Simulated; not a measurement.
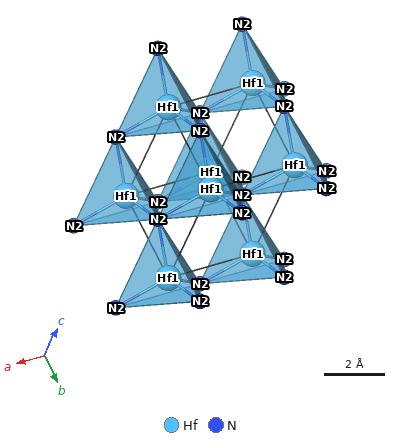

The structure as given in the input (polyhedral view of the reduced cell, seen at an oblique angle; polyhedra are completed across the faces of the cell; atoms are numbered from 1 in the order of the input).

## What a change does: single-point calculation on HfN

System: HfN (2 atoms in the cell).
Method of run A: DFT LDA, scalar-relativistic, plane waves, PAW, no spin polarisation.

The structure derives from a Materials Project entry. Text and figures count atoms from 1; the logs count them from 0 in places.

### Input file, run A
```yaml
crystal:
  lattice:
    - [0.0, 2.3320809, 2.39345145]
    - [2.3320809, 0.0, 2.39345145]
    - [2.3320809, 2.3320809, 0.0]
  atoms:
    - { symbol: Hf, position: [0.0, 0.0, 0.0] }
    - { symbol: "N", position: [0.75, 0.75, 0.75] }
basis:
  ecutwfc: 420
kpoints:
  mp_grid: { grid: [16, 16, 16] }
hamiltonian:
  xc: lda
scf:
  occupations: { method: gaussian, width: 0.15 }
output:
  forces: true
  stress: true
  eigenvalues: true
```

Command:
```bash
dft run input.yaml --threads 1 --pin off --max-ram 2560MiB --backend cpu --events-out ev --progress --plain --runs-dir out
```

Hardware: 1 thread of Intel Xeon @ 2.70GHz, 189 GiB of memory available, shared host.

### Output, shortened to warnings, some set-up lines, iterations and results (run A)
```
Basis set: ecut = 420 eV, 531 PW (Γ)
Symmetry: 8 space group operations
k-points: 349 of 4096 (time reversal used)
Initial density: superposition of atomic densities (neutral atoms: chi_scale 0, normalization atom), corrected by the library's trained network
[...]
SCF iter   1: F=—  HF=-15853.775571 eV  |F-HF|=—  |Δ(HF+E_count)|=         —  Δρ=1.33e-2  dr2=4.69e-2  ethr=1.77e-3  ⟨swp⟩=5.0  Hψ=29084  notcnv=0
SCF iter   2: F=—  HF=-15853.764423 eV  |F-HF|=—  |Δ(HF+E_count)|=   1.11e-2  Δρ=4.25e-3  dr2=3.81e-3  ethr=1.51e-4  ⟨swp⟩=1.1  Hψ=9801  notcnv=0
SCF iter   3: F=—  HF=-15853.763846 eV  |F-HF|=—  |Δ(HF+E_count)|=   5.77e-4  Δρ=2.06e-3  dr2=1.03e-3  ethr=1.23e-5  ⟨swp⟩=2.1  Hψ=10225  notcnv=0
SCF iter   4: F=—  HF=-15853.763741 eV  |F-HF|=—  |Δ(HF+E_count)|=   1.06e-4  Δρ=9.47e-4  dr2=2.59e-4  ethr=3.33e-6  ⟨swp⟩=2.2  Hψ=11376  notcnv=0
SCF iter   5: F=—  HF=-15853.763665 eV  |F-HF|=—  |Δ(HF+E_count)|=   7.59e-5  Δρ=3.94e-4  dr2=3.77e-5  ethr=8.36e-7  ⟨swp⟩=2.0  Hψ=9568  notcnv=0
SCF iter   6: F=—  HF=-15853.763657 eV  |F-HF|=—  |Δ(HF+E_count)|=   7.67e-6  Δρ=5.90e-5  dr2=9.05e-7  ethr=1.22e-7  ⟨swp⟩=2.7  Hψ=12154  notcnv=0
SCF iter   7: F=—  HF=-15853.763657 eV  |F-HF|=—  |Δ(HF+E_count)|=   8.61e-8  Δρ=1.90e-5  dr2=5.94e-8  ethr=3.23e-10  ⟨swp⟩=4.5  Hψ=33461  notcnv=0
SCF iter   8: F=-15853.763657 eV  HF=-15853.763657 eV  |F-HF|=5.91e-10  |Δ(HF+E_count)|=   4.26e-8  Δρ=3.41e-6  dr2=1.91e-9  ethr=1.91e-10  ⟨swp⟩=4.7  Hψ=25699  notcnv=0
SCF 1 converged in 8 iterations: F = -15853.763657 eV  dr2 = 1.91e-9
SCF converged after 8 iterations
Free energy (F): -15853.763657 eV
Harris-Foulkes:  -15853.763657 eV  (|F-HF|=5.91e-10)
Internal energy: -15853.757663 eV  (E = F + TS)
E sigma→0 (E₀):  -15853.760660 eV
Entropy (-TS):   -0.005994 eV (-2.997 meV/atom)
Fermi energy:    20.134674 eV
--- Per-component energies (eV) ---
  E_band       = 81.435092
  E_kinetic    = 562.944158
  E_local      = -5322.450301  (includes V_loc(G=0)·N_el)
  E_nonlocal   = -1183.348503
  E_hartree    = 2490.565796
  E_xc         = -359.684083
  E_vxc        = -346.037673  (∫ρ·V_xc dr)
  E_paw        = -6806.563588  (= ΣΔE_a)
  E_vpaw       = 1389.196778  (= ΣTr[D̂ρ^β])
  E_aug_tail   = 0.000091  (compensation charges beyond the density's cutoff)
  E_ewald      = -5237.758519
  E_core_change = 2.537287  (= ΣΔE_core)
  E_smearing   = -0.005994  (= −TS)
  E_closure    = -0.000000  (closes the sum)
  Σ components = -15853.763657   (vs F -15853.763657, Δ=0.00e0)
--- Forces (eV/Å), atoms counted from 1 ---
  atom   1  Hf    -0.00000000     0.00000000     0.00000000
  atom   2  N      0.00000000    -0.00000000     0.00000000
  max |Σ_I F_I| component: 5.55e-17 eV/Å
--- Stress (GPa, compression-positive) ---
       21.022086       0.000000       0.000000
       -0.000000      21.022086       0.000000
        0.000000       0.000000      16.911969
  P = ⅓ Tr σ = 19.6520 GPa (196.520 kbar)
```

For run B the input was changed thus:
```diff
+  max_iter: 75
+magnetization:
+  spin_polarized: true
+  initial_magnetization: 40
```

Predict how the results change.

The energy is the same within 0.01 meV per atom. With spin allowed, the absolute moment of the cell comes to 0.00 μB. The SCF takes 11 iterations against 8. On the same kind of shared host run B took about 4 times as long. The two runs start from different initial densities, which also moves the count.

### Output, shortened to warnings, some set-up lines, iterations and results (run B)
```
Warning: where an SCF of this run starts from atoms to list the orders of its open shells, Hf (site 0, from 0) starts with 2.00 μB on its 5d shell, in the place of the 20.00 μB that the deck gives it: its open shells can hold no more by Hund's first rule. To start from spheres of the given moment, type scf.initial_density.shell_occupations: []
Warning: where an SCF of this run starts from atoms to list the orders of its open shells, N (site 1, from 0) starts with 3.00 μB on its 2p shell, in the place of the 20.00 μB that the deck gives it: its open shells can hold no more by Hund's first rule. To start from spheres of the given moment, type scf.initial_density.shell_occupations: []
WARN: the starting moments were not kept: the SCF closed with an absolute magnetisation of 3.4e-6 μB, where they sum to 40 μB in size (2 sites). That is at most 0.1 of that sum. Measured as dr2_m measures the in/out step, that magnetisation stands 1.6e-12 eV from none, at or under the dr2_threshold of 1.0e-7 eV: it is no larger than a step whose dr2_m would equal this threshold. The system may …
Basis set: ecut = 420 eV, 531 PW (Γ)
Symmetry: 8 space group operations
k-points: 349 of 4096 (time reversal used)
Initial density: superposition of atomic densities (chi_scale 0.1, normalization cell, long waves kept (reshape's long-wave potential 0.00 eV rms))
[...]
SCF iter   1: F=—  HF=-15852.420001 eV  |F-HF|=—  |Δ(HF+E_count)|=         —  Δρ=1.73e-1 (↑1.73e-1 ↓1.49e-1)  dr2=4.77e-1  dr2_m=6.01e0  M=0.286 μB ∫|m|=0.317 μB  β_m=0.30  …
SCF iter   2: F=—  HF=-15852.280179 eV  |F-HF|=—  |Δ(HF+E_count)|=   1.40e-1  Δρ=1.14e-1 (↑1.14e-1 ↓1.11e-1)  dr2=1.79e-1  dr2_m=2.97e0  M=0.223 μB ∫|m|=0.244 μB  β_m=0.64  …
SCF iter   3: F=—  HF=-15853.770582 eV  |F-HF|=—  |Δ(HF+E_count)|=    1.49e0  Δρ=1.92e-2 (↑1.17e-2 ↓1.92e-2)  dr2=2.84e-1  dr2_m=1.27e-2  M=0.035 μB ∫|m|=0.039 μB  β_m=0.82  …
SCF iter   4: F=—  HF=-15853.828736 eV  |F-HF|=—  |Δ(HF+E_count)|=   5.82e-2  Δρ=7.10e-3 (↑7.08e-3 ↓7.10e-3)  dr2=4.90e-2  dr2_m=9.44e-5  M=0.006 μB ∫|m|=0.008 μB  β_m=0.66  …
SCF iter   5: F=—  HF=-15853.749671 eV  |F-HF|=—  |Δ(HF+E_count)|=   7.91e-2  Δρ=4.37e-3 (↑3.76e-3 ↓4.37e-3)  dr2=9.26e-3  dr2_m=1.43e-4  M=-0.001 μB ∫|m|=0.001 μB  β_m=0.83  …
SCF iter   6: F=—  HF=-15853.763107 eV  |F-HF|=—  |Δ(HF+E_count)|=   1.34e-2  Δρ=1.19e-3 (↑1.19e-3 ↓1.10e-3)  dr2=1.29e-3  dr2_m=6.19e-6  M=0.001 μB ∫|m|=0.001 μB  β_m=0.92  …
SCF iter   7: F=—  HF=-15853.763680 eV  |F-HF|=—  |Δ(HF+E_count)|=   5.73e-4  Δρ=3.51e-4 (↑3.51e-4 ↓3.51e-4)  dr2=1.80e-4  dr2_m=4.27e-8  M=0.000 μB ∫|m|=0.000 μB  β_m=0.96  …
SCF iter   8: F=—  HF=-15853.763652 eV  |F-HF|=—  |Δ(HF+E_count)|=   2.84e-5  Δρ=1.69e-4 (↑1.69e-4 ↓1.64e-4)  dr2=2.63e-5  dr2_m=2.39e-9  M=-0.000 μB ∫|m|=0.000 μB  β_m=0.98  …
SCF iter   9: F=—  HF=-15853.763657 eV  |F-HF|=—  |Δ(HF+E_count)|=   5.12e-6  Δρ=4.61e-5 (↑4.61e-5 ↓4.61e-5)  dr2=2.38e-6  dr2_m=5.92e-9  M=-0.000 μB ∫|m|=0.000 μB  β_m=0.99  …
SCF iter  10: F=—  HF=-15853.763657 eV  |F-HF|=—  |Δ(HF+E_count)|=   4.30e-7  Δρ=7.73e-6 (↑7.73e-6 ↓7.48e-6)  dr2=7.82e-8  dr2_m=2.29e-10  M=-0.000 μB ∫|m|=0.000 μB  β_m=0.99 …
SCF iter  11: F=-15853.763657 eV  HF=-15853.763657 eV  |F-HF|=1.96e-8  |Δ(HF+E_count)|=   4.08e-8  Δρ=4.45e-6 (↑4.45e-6 ↓4.27e-6)  dr2=2.37e-8  dr2_m=2.48e-11  M=-0.000 μB …
SCF 1 converged in 11 iterations: F = -15853.763657 eV  dr2 = 2.37e-8
WARN: the starting moments were not kept: the SCF closed with an absolute magnetisation of 3.4e-6 μB, where they sum to 40 μB in size (2 sites). That is at most 0.1 of that sum. Measured as dr2_m measures the in/out step, that magnetisation stands 1.6e-12 eV from none, at or under the dr2_threshold …
SCF converged after 11 iterations
Magnetization: -0.0000 μB (15.5000 up, 15.5000 down)
Absolute magnetization: 0.0000 μB (∫|ρ↑−ρ↓|, with the PAW one-centre terms)
Spin contamination: 0.0000 ħ² per cell (⟨S²⟩ above its minimum at these occupations)
Per-site moments (μB) at R_I (Å): [(-3.2852255719352145e-7, 0.840473494794346), (4.335408901020434e-7, 0.840473494794346)]
Free energy (F): -15853.763657 eV
Harris-Foulkes:  -15853.763657 eV  (|F-HF|=1.96e-8)
Internal energy: -15853.757663 eV  (E = F + TS)
E sigma→0 (E₀):  -15853.760660 eV
Entropy (-TS):   -0.005994 eV (-2.997 meV/atom)
Fermi energy:    20.134690 eV
--- Per-component energies (eV) ---
  E_band       = 81.438724
  E_kinetic    = 562.943118
  E_local      = -5322.447425  (includes V_loc(G=0)·N_el)
  E_nonlocal   = -1183.347781
  E_hartree    = 2490.564343
  E_xc         = -359.683932
  E_vxc        = -346.037492  (∫ρ·V_xc dr)
  E_paw        = -6806.564845  (= ΣΔE_a)
  E_vpaw       = 1389.198970  (= ΣTr[D̂ρ^β])
[...]
```

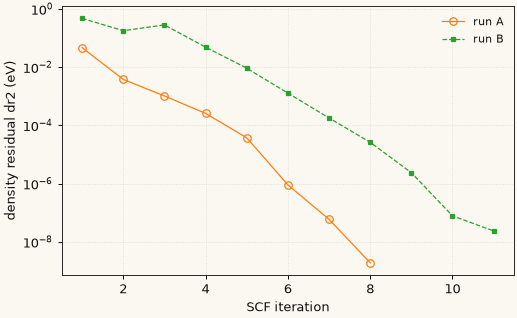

Convergence of the two runs: density residual dr2 against the SCF iteration. Run A takes 8 iterations in all, and run B takes 11.

### The two runs side by side

```csv
quantity,run A,run B
outcome,converged,converged
free energy per atom (eV),−7926.8818,−7926.8818
"energy per atom, smearing taken to zero (eV)",−7926.8803,−7926.8803
gap on the mesh (eV),0.00,0.00
pressure (GPa),19.65,19.65
largest force (eV/Å),0.000,0.000
SCF iterations,8,11
irreducible k-points,349,349
plane waves at Γ,531,531
net moment of the cell (μB),–,0.00
absolute moment of the cell (μB),–,0.00
wall time (shared host),25 s,99 s
```

For run A: Spin–orbit coupling is left out, which matters for Hf. The cell holds an odd number of electrons but the run has no spin polarisation. The cell is under a pressure of 19.7 GPa at this level, so it is not at its volume of zero pressure. For run B: A setting was made wrong on purpose: a spin that needn't suit the system (`magnetization`). It hardly changed the energy here: the run converged to that of the sound run within 1 meV per atom. Warnings: starting moments were lost or changed.
